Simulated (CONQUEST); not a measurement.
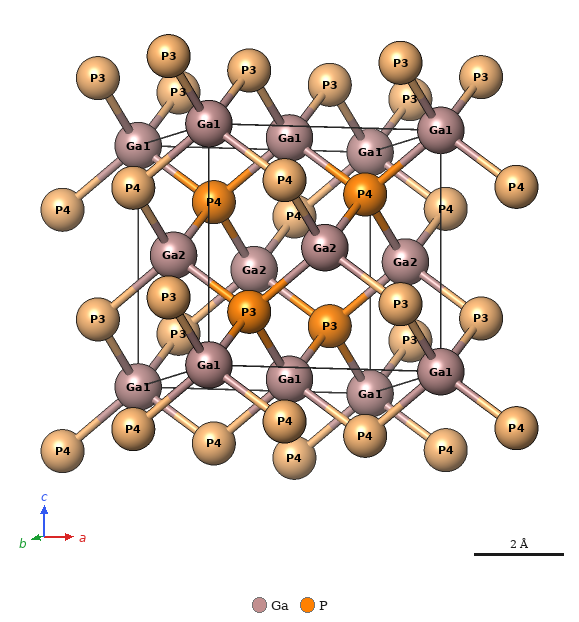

Fig. 1: The input geometry (ball-and-stick view of the cell 2 times as large as that of the calculation, set on its symmetry axes, seen at an oblique angle; neighbours outside the cell are drawn fainter; atoms are numbered from 1 in the order of the input).

**Single-point calculation at one volume of an equation of state, with input and output: GaP**

GaP (F-43m, 4 atoms in the cell), computed with Kohn-Sham DFT of a periodic cell, PBE, PseudoDojo NC PBE, no spin polarisation (CONQUEST 1.3).

The structure derives from an entry of the Crystallography Open Database. It belongs to a series of runs on one base structure; here: volume scaled by 1.02.

## Log
```
Simulation cell dimensions:     7.3314 a0 x     7.3314 a0 x    10.3682 a0

      Atomic coordinates (a0)
         Atom         X         Y         Z  Species
            1    0.0000    0.0000    0.0000        1
            2    3.6657    3.6657    5.1841        1
            3    0.0000    3.6657    2.5920        2
            4    3.6657    0.0000    7.7761        2

         Monkhorst-Pack mesh:   7 x   7 x   5 gamma-centred
        This calculation includes non-local pseudopotentials,
         with a maximum core radius of      8.05697590

    Job title: GaP
    Job to be run: static calculation

    Ground state search:
      Support functions represented with PAO basis
      1:1 PAO to SF mapping
      Non-spin-polarised electrons
      Solving for the K matrix using diagonalisation
      Using Fermi-Dirac smearing

    Integration grid size:     36 x   36 x   60

    Integration grid spacing:  0.204 a0 x 0.204 a0 x 0.173 a0

    Number of species:  2
    --------------------------------------------------------
    |   #  mass (au)  Charge (e)  SF Rad (a0)  NSF  Label  |
    --------------------------------------------------------
    |   1     69.720      13.000        8.350   18  Ga     |
    |   2     30.970       5.000        7.128   13  P      |
    --------------------------------------------------------
          SCF tolerance:                 0.00000100
          SCF iterations:               100

    The functional used will be GGA PBE96

           radial cut-off to be used is taken to be max PAO cut-off radius for this species:    8.056976

           greatest ang. mom. for making density from PAOs:  2

           radial cut-off to be used is taken to be max PAO cut-off radius for this species:    6.725484

           greatest ang. mom. for making density from PAOs:  2
    Minimum blocs/proc is     1215. Maximum blocs/proc is     1215
    set_atom_dens: In set_atomic_density, electrons :      36.000000000000
 matrix_size & matrix_size_padH =           62          62

    Screened ion int: energy:    -132.441047831225 Ha

    new_SC_potl: Starting.  Tolerance:  0.10000E-05

    PulayMixSC: Starting Pulay mixing, A_up =  0.500 A_dn =  0.500
    PulayMixSC: Spin non-polarised calculation.
          Harris-Foulkes Energy            :      -166.848634448688244 Ha
          (TS=0 as O(N) or entropic contribution is negligible)
          DFT Total Energy                 :      -166.799182509901783 Ha
          Total number of electrons        :        36.000000000000711
    PulayMixSC: Pulay iteration     1 residual:              0.30227E-02
          Harris-Foulkes Energy            :      -166.825203885507989 Ha
          (TS=0 as O(N) or entropic contribution is negligible)
          DFT Total Energy                 :      -166.824364924180742 Ha
          Total number of electrons        :        36.000018282920010
    PulayMixSC: Pulay iteration     2 residual:              0.10892E-02
          Harris-Foulkes Energy            :      -166.824696664494496 Ha
          (TS=0 as O(N) or entropic contribution is negligible)
          DFT Total Energy                 :      -166.824636696298882 Ha
          Total number of electrons        :        36.000030127378395
    PulayMixSC: Pulay iteration     3 residual:              0.44914E-03
          Harris-Foulkes Energy            :      -166.824657533932509 Ha
          (TS=0 as O(N) or entropic contribution is negligible)
          DFT Total Energy                 :      -166.824656671106879 Ha
          Total number of electrons        :        36.000039192483577
    PulayMixSC: Pulay iteration     4 residual:              0.49133E-04
          Harris-Foulkes Energy            :      -166.824657315610125 Ha
          (TS=0 as O(N) or entropic contribution is negligible)
          DFT Total Energy                 :      -166.824657314924707 Ha
          Total number of electrons        :        36.000040041342295
    PulayMixSC: Pulay iteration     5 residual:              0.55034E-05
          Harris-Foulkes Energy            :      -166.824657331685557 Ha
          (TS=0 as O(N) or entropic contribution is negligible)
          DFT Total Energy                 :      -166.824657329444364 Ha
          Total number of electrons        :        36.000040073280239
    PulayMixSC: Pulay iteration     6 residual:              0.97862E-06
    PulayMixSC: Reached SCF tolerance of  0.97862E-06 after      6 iterations
      | Number of electrons      =        36.000040
      |* band energy as 2Tr[K.H] =       -20.751142098674990 Ha
      |  screened ion-ion energy =      -132.441047831225148 Ha
      |  Ha correction           =         0.907194624841928 Ha
      |  XC correction           =       -14.539674421124873 Ha
      |* Harris-Foulkes energy   =      -166.824657331685557 Ha
      |* DFT total energy        =      -166.824657329444364 Ha
      |  estimated accuracy      =        -0.000000002241194 Ha

    force: Forces on atoms (Ha/a0)
    force:  Atom   X              Y              Z
    force:     1   0.0000000000   0.0000000000  -0.0000000000
    force:     2  -0.0000000000   0.0000000000  -0.0000000000
    force:     3   0.0000000000  -0.0000000000  -0.0000000000
    force:     4  -0.0000000000  -0.0000000000  -0.0000000000

    force: Maximum force :        0.00000000(Ha/a0) on atom         1 in z direction
    force: Force Residual:        0.00000000 Ha/a0
    force: Total stress:         -1.57970673     0.00000000     0.00000000 GPa
                             0.00000000    -1.57970673     0.00000000
                             0.00000000     0.00000000    -1.56534351
    force: Average pressure:      1.57491899 GPa

    force: Finished force
    get_E_and_F: Change in energy during last step of electronic optimisation: -0.16075E-07

    BIBLIOGRAPHY: Please consider citing the following references in the conquest.bib file

    CONQUEST:         Bowler2002pt, Miyazaki2004, Nakata2020
    Basis:            Bowler2019
    DM:               Bowler:2006xr
    Pseudopotentials: Hamann2013, Bowler2019
    XC functional:    Perdew1996
```

## File coords.dat
```
    7.3314003704     0.0000000000     0.0000000000
    0.0000000000     7.3314003704     0.0000000000
    0.0000000000     0.0000000000    10.3681658345
4
  0.0000000000   0.0000000000   0.0000000000 1 T T T
  0.5000000000   0.5000000000   0.5000000000 1 T T T
  0.0000000000   0.5000000000   0.2500000000 2 T T T
  0.5000000000   0.0000000000   0.7500000000 2 T T T
```

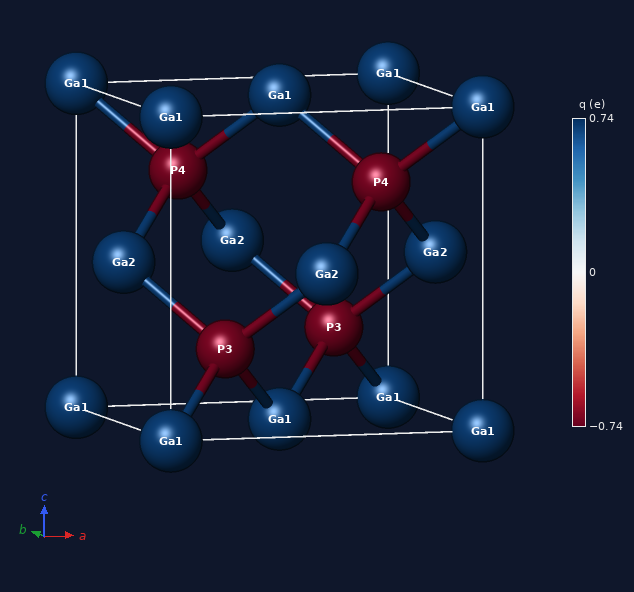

Fig. 2: Mulliken charges, as the colour of each atom (ball-and-stick view of the cell 2 times as large as that of the calculation, set on its symmetry axes, seen slightly off an axis; atoms are numbered from 1 in the order of the input). By element: Ga +0.70 and P −0.70 e.

This output came from the following input.

## Input file
```
IO.Title GaP
IO.Coordinates coords.dat
IO.FractionalAtomicCoords T
IO.Iprint 2
IO.Iprint_init 1
General.NumberOfSpecies 2
General.PseudopotentialType hamann
AtomMove.TypeOfRun static
AtomMove.FullStress T
Grid.PointsAlongX 36
Grid.PointsAlongY 36
Grid.PointsAlongZ 60
DM.SolutionMethod diagon
Diag.MPMesh T
Diag.GammaCentred T
Diag.MPMeshX 7
Diag.MPMeshY 7
Diag.MPMeshZ 5
Diag.kT 0.00183747
minE.SCTolerance 1e-6
SC.MaxIters 100
IO.AtomChargeOutput T
%block ChemicalSpeciesLabel
1 69.720 Ga
2 30.970 P
%endblock
```

Launched with:
```bash
Conquest
```

## Results in brief

```csv
quantity,value
outcome,converged
space group (tolerance 0.01 Å),F-43m (216)
electrons treated,36
free energy,−4539.5302 eV
Fermi energy,−4.414 eV
gap on the k-point mesh,1.58 eV
pressure,1.57 GPa
largest force (length of the vector),under 0.001 eV/Å
hardware,"1 thread of Intel Xeon (Granite Rapids), 192 GiB of memory available, shared host"
wall time,48 s
peak memory,0.72 GiB
```
